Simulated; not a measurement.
# Energy of SnO₂ along a shift of atoms along one path

System: SnO₂ (P1, 6 atoms in the cell).
Method: DFT r2SCAN, scalar-relativistic, plane waves, PAW, no spin polarisation.

The 5 runs differ only in the geometry, by a shift of atoms along one path in a fixed cell. The shift s is measured from run 3: O3 moves along the Cartesian direction (−0.58, −0.58, −0.58). The structure derives from a Materials Project entry.

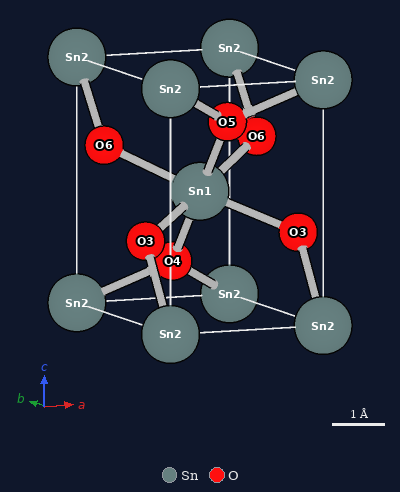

Figure 1. The structure of run 3 (ball-and-stick view of the cell of the calculation, set on other vectors, seen slightly off an axis; atoms are numbered from 1 in the order of the input). An atom can appear more than once, as a periodic image.

### Input of run 3
```yaml
crystal:
  lattice:
    - [4.788004, 0.0, 0.0]
    - [0.0, 4.866582, 0.0]
    - [0.0, 0.0, 3.240898]
  atoms:
    - { symbol: Sn, position: [0.5, 0.5, 0.5] }
    - { symbol: Sn, position: [0.0, 0.0, 0.0] }
    - { symbol: O, position: [0.3099423993, 0.3388373521, 0.0267217729] }
    - { symbol: O, position: [0.791855, 0.178958, 0.5] }
    - { symbol: O, position: [0.208145, 0.821042, 0.5] }
    - { symbol: O, position: [0.708145, 0.678958, 0.0] }
basis:
  ecutwfc: 500
kpoints:
  mp_grid: { grid: [6, 6, 8] }
hamiltonian:
  xc: r2scan
scf:
  occupations: { method: gaussian, width: 0.05 }
output:
  forces: true
  stress: true
  eigenvalues: true
```

Command:
```bash
dft run input.yaml --threads 2 --pin off --max-ram 5120MiB --backend cpu --events-out ev --progress --plain --runs-dir out
```

Lattice vectors (Å) and fractional positions of run 3:
```
   4.788004    0.000000    0.000000
   0.000000    4.866582    0.000000
   0.000000    0.000000    3.240898
Sn  0.500000  0.500000  0.500000
Sn  0.000000  0.000000  0.000000
O   0.309942  0.338837  0.026722
O   0.791855  0.178958  0.500000
O   0.208145  0.821042  0.500000
O   0.708145  0.678958  0.000000
```

Run 2 differs from it as follows:
```diff
-    - { symbol: O, position: [0.3099423993, 0.3388373521, 0.0267217729] }
+    - { symbol: O, position: [0.318986099, 0.3477350282, 0.0400826594] }
```

### Results, with one run withheld

| run | shift s of O3 (Å) | free energy per atom, from the lowest run given (meV) | pressure (GPa) | gap on the mesh (eV) | force along the path (eV/Å) |
| --- | --- | --- | --- | --- | --- |
| 1 | −0.1500 | 152.10 | −0.26 | 1.46 | 7.580 |
| 2 | −0.0750 | ? | ? | ? | ? |
| 3 | 0.0000 | 26.06 | −5.90 | 1.46 | 2.916 |
| 4 | 0.0750 | 0.00 | −7.40 | 1.43 | 1.308 |
| 5 | 0.4500 | 119.84 | −4.99 | 1.16 | −5.252 |

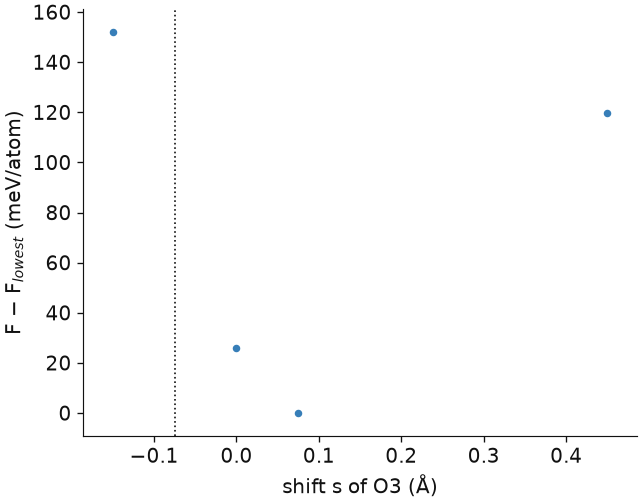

Figure 2. Free energy per atom of the runs given; the dotted line marks run 2.

Estimate the energy of run 2 from the others.

A quadratic polynomial in the coordinate, fitted to the 4 runs given, misses them by at most 3.50 meV per atom. With x = s − 0.0938, it reads F = −7.941 − 241.61 x + 1686.8 x² (meV per atom). At run 2 it gives 80.91 meV per atom, and the run itself gives 74.63. The slope of the fit gives a force −dF/ds of 4.866 eV/Å along the path (summed over the atoms that move), and the printed forces give 4.938 eV/Å. The fit has its minimum at s = 0.1654 Å. The fit misses that run by 6.28 meV per atom. The gap on the mesh lies between 1.16 eV (run 5) and 1.47 eV (run 2); run 2 has 1.47 eV. These are gaps of this functional on this mesh, which can miss the band edges; they aren't the measured gap.

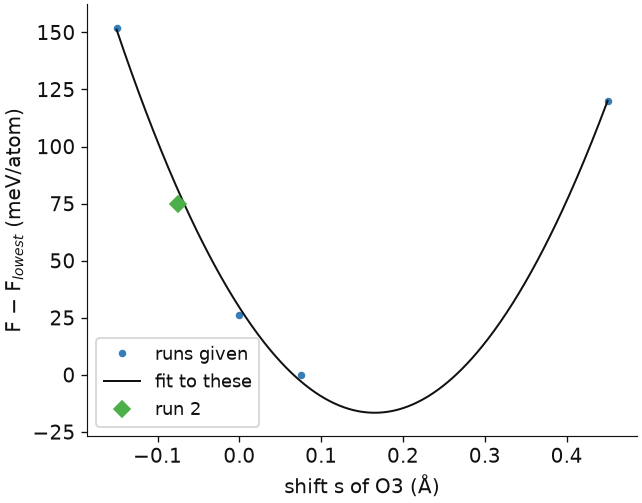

Figure 3. The fit and the withheld run.

### Output, shortened to warnings, some set-up lines, iterations and results (run 2)
```
Basis set: ecut = 500 eV, 1931 PW (Γ), exchange–correlation on 144×144×96 points (64 copies of the dense FFT grid, shifted against one another)
Symmetry: 1 space group operations
k-points: 148 of 288 (time reversal used)
Initial density: superposition of atomic densities (neutral atoms: chi_scale 0, normalization atom), corrected by the library's trained network
[...]
SCF iter   1: F=—  HF=-14351.739323 eV  |F-HF|=—  |Δ(HF+E_count)|=         —  Δρ=1.05e-2  dr2=6.57e-2  dr2_τ=2.58e-1  ethr=1.77e-3  ⟨swp⟩=6.1  Hψ=20904  notcnv=0  defer=25
SCF iter   2: F=—  HF=-14351.836676 eV  |F-HF|=—  |Δ(HF+E_count)|=   9.74e-2  Δρ=6.13e-3  dr2=1.55e-2  dr2_τ=1.22e-3  ethr=1.26e-4  ⟨swp⟩=2.0  Hψ=8912  notcnv=0  defer=256
SCF iter   3: F=—  HF=-14351.835710 eV  |F-HF|=—  |Δ(HF+E_count)|=   9.65e-4  Δρ=1.20e-3  dr2=1.05e-3  dr2_τ=1.49e-4  ethr=2.98e-5  ⟨swp⟩=1.0  Hψ=4480  notcnv=0  defer=108
SCF iter   4: F=—  HF=-14351.835687 eV  |F-HF|=—  |Δ(HF+E_count)|=   2.35e-5  Δρ=3.75e-4  dr2=7.96e-5  dr2_τ=1.07e-5  ethr=2.01e-6  ⟨swp⟩=2.3  Hψ=6590  notcnv=0  defer=108
SCF iter   5: F=—  HF=-14351.835689 eV  |F-HF|=—  |Δ(HF+E_count)|=   2.33e-6  Δρ=1.39e-4  dr2=1.35e-5  dr2_τ=1.74e-6  ethr=1.53e-7  ⟨swp⟩=2.0  Hψ=6645  notcnv=0  defer=108
SCF iter   6: F=—  HF=-14351.835690 eV  |F-HF|=—  |Δ(HF+E_count)|=   4.70e-7  Δρ=5.29e-5  dr2=2.33e-6  dr2_τ=1.53e-7  ethr=2.59e-8  ⟨swp⟩=2.0  Hψ=6264  notcnv=0  defer=108
SCF iter   7: F=-14351.835689 eV  HF=-14351.835689 eV  |F-HF|=1.74e-8  |Δ(HF+E_count)|=   4.43e-7  Δρ=1.04e-5  dr2=7.69e-8  dr2_τ=9.08e-9  ethr=1.92e-10  ⟨swp⟩=7.8  Hψ=23636  …
SCF 1 converged in 7 iterations: F = -14351.835689 eV  dr2 = 7.69e-8
SCF converged after 7 iterations
Free energy (F): -14351.835689 eV
Harris-Foulkes:  -14351.835689 eV  (|F-HF|=1.74e-8)
Internal energy: -14351.835689 eV  (E = F + TS)
E sigma→0 (E₀):  -14351.835689 eV
Fermi energy:    8.968653 eV
--- Per-component energies (eV) ---
  E_band       = -194.561454
  E_kinetic    = 1082.203961
  E_local      = -3001.374659  (includes V_loc(G=0)·N_el)
  E_nonlocal   = 131.137124
  E_hartree    = 1545.512239
  E_xc         = -1034.954218
  E_vxc        = -621.587016  (∫ρ·V_xc dr)
  E_paw        = -8984.785857  (= ΣΔE_a)
  E_vpaw       = -915.358687  (= ΣTr[D̂ρ^β])
  E_aug_tail   = 0.004078  (compensation charges beyond the density's cutoff)
  E_vtau       = 39.383862  (kinetic-family band-sum trace: ∫τ·v_τ [+ j·A + Jᵃ·Aᵃ] dr)
  E_ewald      = -4090.921233
  E_core_change = 1.342876  (= ΣΔE_core)
  E_smearing   = -0.000000  (= −TS)
  E_closure    = -0.000000  (closes the sum)
  Σ components = -14351.835689   (vs F -14351.835689, Δ=0.00e0)
--- Forces (eV/Å), atoms counted from 1 ---
  atom   1  Sn     1.77339033     1.58291894     2.46506584
  atom   2  Sn     0.08675236     0.03367567     0.10760861
  atom   3  O     -2.84138250    -2.83133035    -2.88084810
  atom   4  O      0.58652104    -0.02835532     0.21334644
  atom   5  O     -0.23410252     0.52284057     0.22312481
  atom   6  O      0.62877544     0.72020070    -0.12832806
  max |Σ_I F_I| component: 4.98e-5 eV/Å
--- Stress (GPa, compression-positive) ---
       -2.656498       1.732462       3.301360
        1.732463      -4.489480       2.558662
        3.301361       2.558661      -3.559931
  P = ⅓ Tr σ = -3.5686 GPa (-35.686 kbar)
```

Time and hardware: 5 timed runs behind this (r2SCAN single point; inputs of 6 atoms) took 14 to 18 s of wall time each (median 15 s), on 2 threads of Intel Xeon 6975P-C (Granite Rapids). The hosts were shared, and the program was a development build.
